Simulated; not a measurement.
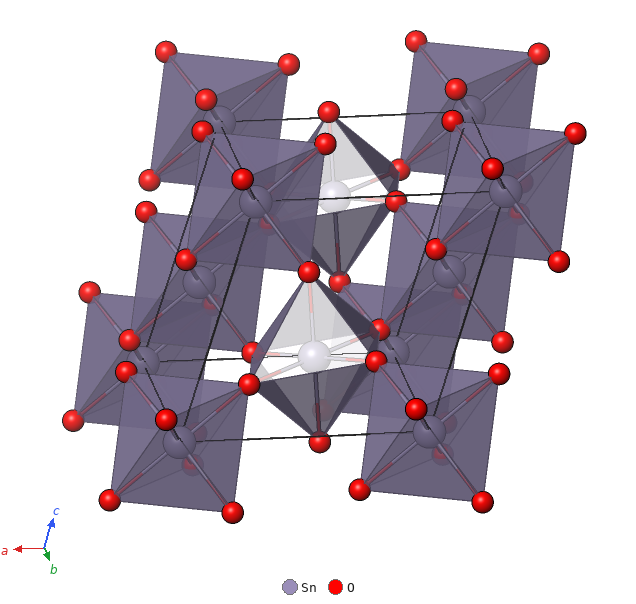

A polyhedral rendering, viewed from a general direction. The parallelepiped is the unit cell. Some neighbours outside the box are added. Cell: a = 5.699 Å, b = 5.699 Å, c = 5.685 Å, α = 112.13°, β = 107.82°, γ = 108.26°.

What can be read from this drawing?

- The structure is one of SnO2.
- Strictly the space group is P-1 (No. 2, within 0.01 Å). It is a distorted form of a primitive tetragonal structure, space group P4_2/mnm (No. 136) within 0.25 Å: rutile.
- The cell has 12 atoms, namely 4 Sn, 8 O.
- The polyhedra are SnO6 octahedra; they share corners and edges.
- The Sn atoms are each bonded to six O in a distorted octahedral arrangement at about 2.0 Å. Each O atom is coordinated by three Sn at about 2.0 Å.
- The bonds build a three-dimensional framework.

The model was built from a structure listed in the Materials Project. Later steps of the study changed the cell or its atoms. The program was used for an electronic-structure calculation on it.

The run behind this (12 atoms in its input, 2 SCF iterations) took 29 s of wall time on 2 threads of Intel Xeon 6975P-C (Granite Rapids), with a peak memory of 0.94 GiB. The host was shared with other jobs. The program was a development build.
